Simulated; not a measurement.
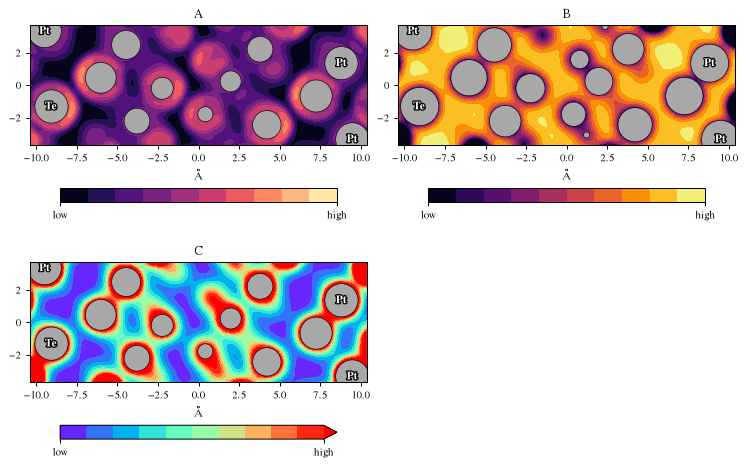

TePt: 3 fields on the (111) plane of the conventional cell, with unlabelled colour scales. Grey discs cover the atomic cores.

Space group R-3m; not relaxed (largest force 0.7 eV/Å); computed pressure about 9 GPa in this cell.

Level of theory: Kohn-Sham DFT of a periodic cell, r2SCAN, built-in PAW.

**The panels show electron localisation function, electrostatic potential energy of an electron and valence pseudo-density in some order. Assign them.**

Panel A: electron localisation function. Panel B: electrostatic potential energy of an electron (low next to the atoms, rising into the space between them). Panel C: valence pseudo-density.

Run time: the r2SCAN single point behind this (4 atoms in its input) took 17 s of wall time on 2 threads of Arm Neoverse V2, with a peak memory of 0.69 GiB. The host was shared with other jobs. The program was a development build.
